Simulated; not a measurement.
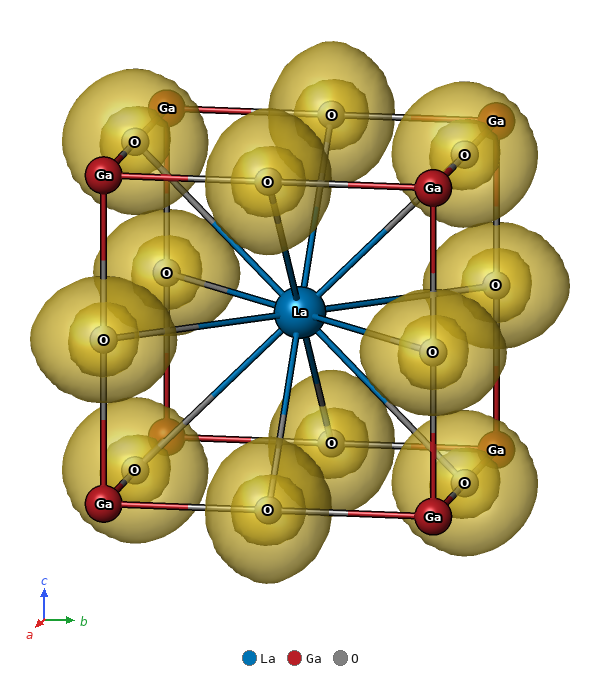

The picture shows: LaGaO3. Isosurface of the electron localisation function at 0.75 (yellow), seen slightly off an axis. Only the valence region is drawn (cores and ρ < 0.01 e/Å³ removed). Sticks mark near contacts.

Space group Pm-3m; a cell that goes back to a database of computed crystals (as listed there, or changed since), not necessarily the ambient phase; started from the database structure prototype, which need not be the ambient phase; computed pressure about 5 GPa in this cell.

Method: DFT, PBE, plane waves, PAW.

In a PAW calculation such maps are meaningful between the atoms, not at the nuclei.

Input file:

```
crystal:
  lattice:
    - [3.8781520801, 0.0, 0.0]
    - [0.0, 3.8781520801, 0.0]
    - [0.0, 0.0, 3.8781520801]
  atoms:
    - { symbol: La, position: [0.5, 0.5, 0.5] }
    - { symbol: Ga, position: [0.0, 0.0, 0.0] }
    - { symbol: O, position: [0.0, 0.5, 0.0] }
    - { symbol: O, position: [0.0, 0.0, 0.5] }
    - { symbol: O, position: [0.5, 0.0, 0.0] }
kpoints:
  mp_grid: { grid: [6, 6, 6] }
  band_path:
    path: [[0.0, 0.0, 0.0], [0.0, 0.5, 0.0], [0.5, 0.5, 0.0], [0.5, 0.5, 0.5]]
    npoints: 1
hamiltonian:
  xc: pbe
scf:
  occupations: { method: fermi_dirac, width: 0.02 }
  n_extra_bands: 5
output:
  forces: true
  stress: true
  eigenvalues: true
  write_density: true
  write_potential: true
  elf: true
  volumetric_format: npy
```

Run with:

```sh
dft run input.yaml --threads 4 --pin off --max-ram 4608MiB --backend cpu --events-out ev --progress --plain --runs-dir out
```

Below, planes, directions and counts refer to the conventional cell (a = 3.88 Å, b = 3.88 Å, c = 3.88 Å, α = 90.00°, β = 90.00°, γ = 90.00°).

Question: Identify the bonds, lone pairs and shells in this picture.

Answer: The surface consists of three regions wrapped around O (the valence shell of each), counted in one cell of 5 atoms. Regions shared between cells count once. Along the contacts the grid gives the following. Ga–O (1.94 Å): the ELF peaks at about 0.80 in the valence shell of O, 0.6 Å from its nucleus, and is about 0.30 at the midpoint. La–O (2.74 Å): the ELF is about 0.15 at the midpoint (an ionic contact with no shared pair).

Time and hardware: the PBE single point behind this (5 atoms in its input) took 1.3 s of wall time on 4 threads of Arm Neoverse V1, with a peak memory of 0.38 GiB. The host was shared, so the time is rough. The program was a development build.
